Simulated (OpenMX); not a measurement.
# TaS$_{2}$: 7 runs along one coordinate

System: TaS$_{2}$ (R3m, 3 atoms in the cell).
Method: Kohn-Sham DFT of a periodic cell, PBE, OpenMX 2013 PBE set, no spin polarisation (OpenMX 3.8.5).

The 7 runs differ only in the geometry, by an even scaling of the cell at fixed fractional positions. The structure derives from a Materials Project entry.

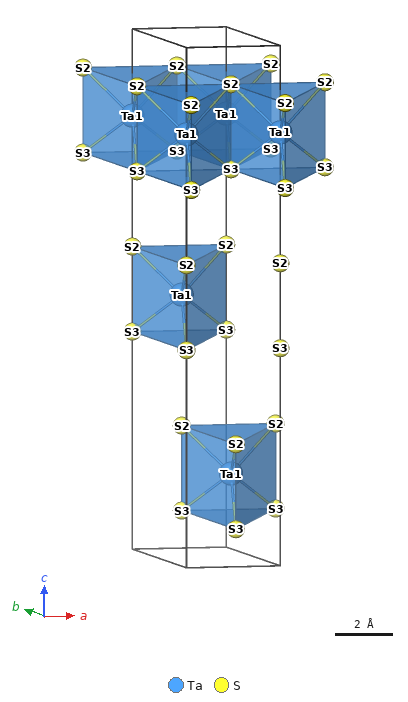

Figure 1. The structure of run 4 (polyhedral view of the cell 3 times as large as that of the calculation, set on its symmetry axes, seen at an oblique angle; polyhedra are completed across the faces of the cell; atoms are numbered from 1 in the order of the input).

### Input of run 4
```
System.CurrrentDirectory             ./
System.Name                          TaS2
DATA.PATH                            ./DFT_DATA13
level.of.stdout                      1
level.of.fileout                     0
Species.Number                       2
<Definition.of.Atomic.Species
  Ta  Ta7.0-s3p2d2f1         Ta_PBE13
  S   S7.0-s2p2d1f1          S_PBE13
Definition.of.Atomic.Species>

Atoms.Number                         3
Atoms.SpeciesAndCoordinates.Unit     FRAC
<Atoms.SpeciesAndCoordinates
    1  Ta    0.1667489900    0.1667489900    0.1667489900   6.500  6.500
    2  S     0.4184459300    0.4184459300    0.4184459300   3.000  3.000
    3  S     0.5818050800    0.5818050800    0.5818050800   3.000  3.000
Atoms.SpeciesAndCoordinates>

Atoms.UnitVectors.Unit               Ang
<Atoms.UnitVectors
     1.6688130158    0.9634896439    6.3284135830
    -1.6688130158    0.9634896439    6.3284135830
     0.0000000000   -1.9269792878    6.3284135830
Atoms.UnitVectors>

scf.XcType                           GGA-PBE
scf.SpinPolarization                 off
scf.ElectronicTemperature            580.226
scf.energycutoff                     400.0
scf.maxIter                          100
scf.EigenvalueSolver                 band
scf.Kgrid                            9 9 9
scf.Mixing.Type                      rmm-diisk
scf.Init.Mixing.Weight               0.05
scf.Min.Mixing.Weight                0.001
scf.Max.Mixing.Weight                0.3
scf.Mixing.History                   25
scf.Mixing.StartPulay                8
scf.criterion                        1.0e-8
scf.stress.tensor                    on
MD.Type                              nomd
```

Command:
```bash
openmx TaS2.dat -nt 1 > TaS2.std
```

Run 6 has the same physical settings and fractional positions; its lattice vectors (Å) are:
```
   1.690774    0.976169    6.411692
  -1.690774    0.976169    6.411692
   0.000000   -1.952337    6.411692
```

### Results, with one run withheld

| run | volume per atom (Å³) | free energy per atom, from the lowest run given (meV) |
| --- | --- | --- |
| 1 | 19.130 | 61.75 |
| 2 | 19.537 | 35.13 |
| 3 | 19.944 | 16.42 |
| 4 | 20.351 | 4.96 |
| 5 | 20.758 | 0.00 |
| 6 | 21.165 | ? |
| 7 | 21.572 | 7.20 |

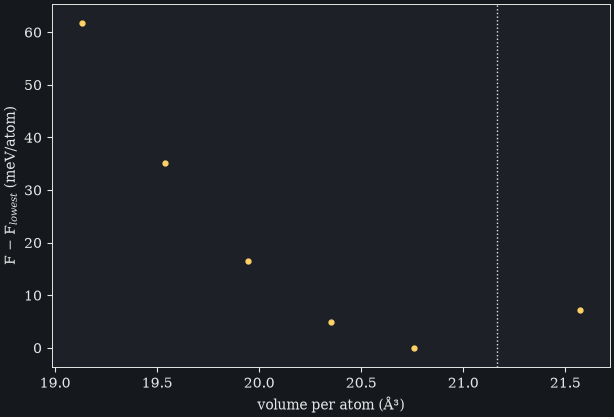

Figure 2. Free energy per atom of the runs given; the dotted line marks run 6.

Fit the runs given and predict run 6.

A cubic polynomial in V^(−2/3) (the Birch–Murnaghan form), fitted to the 6 runs given, misses them by at most 0.02 meV per atom. With x = V^(−2/3) − 0.13487 Å⁻², it reads F = 8.6953 + 5928.5 x + 9.7558e+05 x² + 3.2882e+05 x³ (meV per atom). At run 6 it gives 0.93 meV per atom, and the run itself gives 0.92. The fit has its minimum at 20.893 Å³ per atom, where V d²F/dV² gives 115 GPa. Cell shape and fractional positions are held, so this is the stiffness under even scaling; the relaxed bulk modulus wasn't computed and can be far lower in a crystal of layers, chains or molecules like this one.

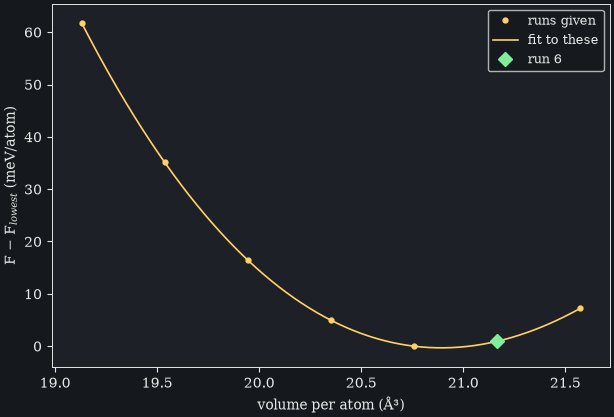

Figure 3. The fit and the withheld run.

### Some lines of the output (run 6)
```
[...]
  Cell_Volume =    428.480123354904 (Bohr^3)
        Total energy (Hartree) at MD = 1
   kloop=0
   kloop=1
   kloop=364
```

Notes: Spin–orbit coupling is left out, which matters for Ta. The cell holds an odd number of electrons but the run has no spin polarisation, so it comes out as a metal. With a small basis of atomic orbitals these values can differ much from converged plane-wave results.

Run times: 7 timed runs behind this (PBE single point; inputs of 3 atoms) needed 4.9 to 7.1 min of wall time each (median 5.8 min), on one thread of Intel Xeon at 2.7 GHz. The hosts were shared with other jobs.
